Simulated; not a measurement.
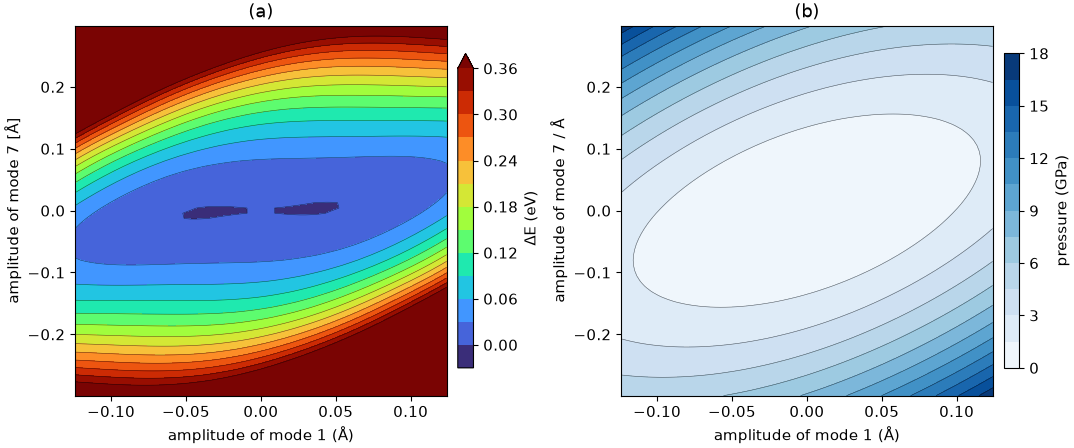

SrTiO3 (Pm-3m, No. 221; 5 atoms in the cell). 
- The energy is mapped over two normal modes frozen in (zone-centre modes of the 5-atom cell of this scan).
- The first coordinate is: amplitude of mode 1 (77i cm⁻¹), largest displacement; the second: amplitude of mode 7 (156 cm⁻¹), largest displacement.
- Nothing is relaxed (the cell and all other modes fixed).
- The grid has 9 × 9 points; 41 points were computed and 40 follow by symmetry.
- Points are written as (first, second).
- Energies: eV per cell, counted from the relaxed high-symmetry cell.
- These are results of an electronic-structure code, DFT PBEsol, scalar-relativistic, plane waves, PAW, not measurements. Settings: cutoff 520 eV, k-mesh 8×8×8, gaussian smearing 0.05 eV, no spin polarisation.

Panel (a) is the energy and panel (b) the computed pressure on the same grid.

The picture shows filled contours, one colour for all values above the top of the scale. Between grid points the surface is interpolated.

Q: How does the pressure vary over the map, and what is it at the lowest grid point?

A: It runs from 0.0 GPa at (0.000 Å, 0.000 Å) to 17.6 GPa at (−0.124 Å, 0.299 Å). At the lowest grid point, (−0.031 Å, 0.000 Å), it is 0.1 GPa.

PAW datasets: the set soft_1.

Run time: the run behind this (5 atoms in its input) took 11 min of wall time on 2 threads of Arm Neoverse N1. Launch command: `dft run input.yaml --threads 2 --pin off --max-ram 4096MiB --backend cpu --events-out ev --progress --plain --runs-dir out`. The host was shared, so the time is rough. The program was a development build.
